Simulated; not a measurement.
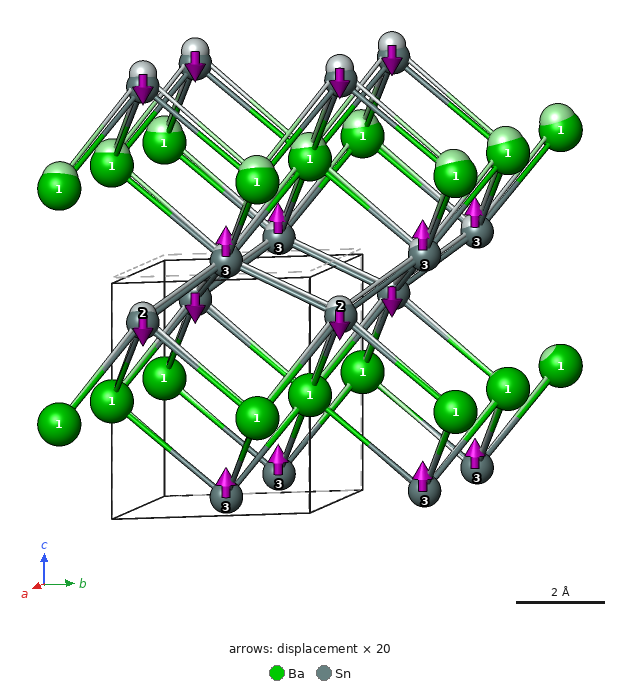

A symmetric starting cell of BaSn2, drawn pale, and a changed version of it, drawn solid. The purple arrows show how the atoms are displaced (without the part that the change of the cell carries along), magnified 20 times. Besides, the cell is strained by −2.3 % along c and +0.7 % across it (volume −1.0 %). A ball-and-stick model of the cell of the calculation, repeated 2 × 2 × 2 with one cell outlined, seen slightly off an axis.

These are results of DFT PBEsol, scalar-relativistic, plane waves, PAW, not measurements. (plane-wave cutoff 420 eV; k-point mesh 12 × 12 × 8; occupations gaussian; smearing width 0.1 eV; no spin polarisation)

> Describe the displacements and the computed response.

The Sn atoms are displaced by 0.04 Å relative to the cell: Sn3 0.04 Å along +c. No relaxation follows. The starting cell wasn't computed here and needn't be at equilibrium, so pressure and forces aren't due to the change alone. Some distances before and after: Ba–Sn 3.473 → 3.433 Å, Sn–Sn 2.919 → 2.954 Å. The space group stays P-3m1 (No. 164). The pressure is −0.1 GPa (not all of it need come from the change, since the unchanged cell can be under pressure at this level too). The largest forces, 0.19 eV/Å, act on Sn2 and Sn3; on Sn2 it points along +c. The forces point straight back along the displacements (cosine −1.00).

Run time: the PBEsol single point behind this (3 atoms in its input) took 40 s of wall time on one thread of Arm Neoverse N1. The command was `dft run input.yaml --threads 1 --pin off --max-ram 1331MiB --backend cpu --events-out ev --progress --plain --runs-dir out`. The host was shared, and the program was a development build.
